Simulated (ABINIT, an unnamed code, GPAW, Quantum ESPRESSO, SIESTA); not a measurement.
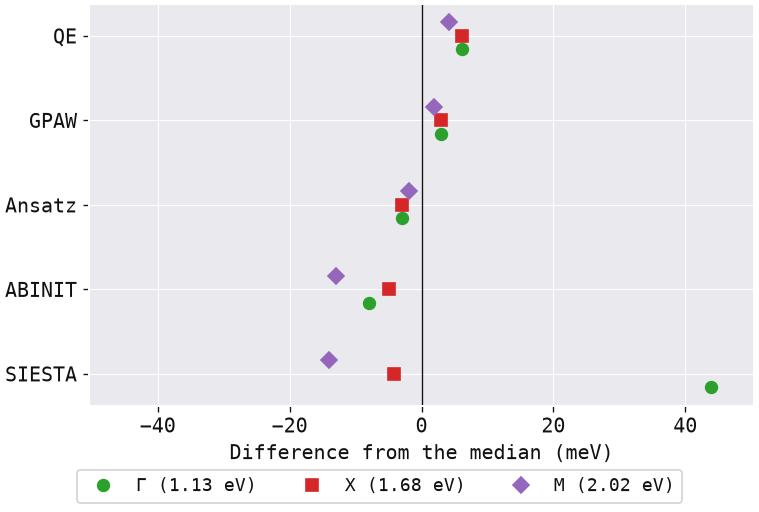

Lowest conduction level at each named k point, counted from the valence-band top at X, for GeS2, space group P4_2/nmc (No. 137), 6 atoms in the cell; a = 3.487 Å, c = 11.380 Å (tetragonal axes). Five programs ran PBE (no spin polarisation, no spin-orbit coupling) on the same cell and 8×8×3 k mesh. The plot shows each result less the median of the plane-wave runs, which the legend gives.

> How well do the programs agree?

The plane-wave programs (unnamed code, ABINIT, GPAW and Quantum ESPRESSO) agree within 17 meV at these points; their potentials differ as well, also in the shells treated as valence. SIESTA departs by up to +44 meV (at Γ).

| program | kind | valence electrons | Γ (eV) | X (eV) | M (eV) |
| --- | --- | --- | --- | --- | --- |
| SIESTA | local basis | 52 | 1.179 | 1.677 | 2.008 |
| ABINIT | plane waves | 52 | 1.127 | 1.676 | 2.009 |
| unnamed code | plane waves | 52 | 1.132 | 1.678 | 2.020 |
| GPAW | plane waves | 32 | 1.138 | 1.684 | 2.024 |
| Quantum ESPRESSO | plane waves | 52 | 1.141 | 1.687 | 2.026 |

Settings. PseudoDojo 0.4 standard (PBE files), Fermi-Dirac smearing of 0.05 eV (SIESTA). JTH PAW PBE v2.0, 599 eV cutoff, Fermi-Dirac smearing of 0.05 eV (ABINIT). Unnamed-code PAW, 420 eV cutoff, Fermi-Dirac smearing of 0.05 eV (unnamed code). GPAW PAW data sets (gpaw-data 1.2.1), 600 eV cutoff, Fermi-Dirac smearing of 0.05 eV (GPAW 26.7.0). SSSP 1.3 efficiency PBE, 748 eV cutoff, Fermi-Dirac smearing of 0.05 eV (Quantum ESPRESSO).

Spin-orbit coupling is left out, which matters for Ge. LDA, GGA and most meta-GGA functionals understate gaps. Most measured crystals of this composition in the Crystallography Open Database have another space group (No. 14). SIESTA: the basis of atomic orbitals isn't converged, which shifts gaps and empty levels.

Wall time of the runs with 6 atoms in the input: PBE single point in the unnamed code, 5.1 s on 2 threads. They ran on various Arm Neoverse and Intel Xeon processors. The times give a sense of scale. The hosts were shared with other jobs. The unnamed code was a development build. The version of Quantum ESPRESSO was 7.5.
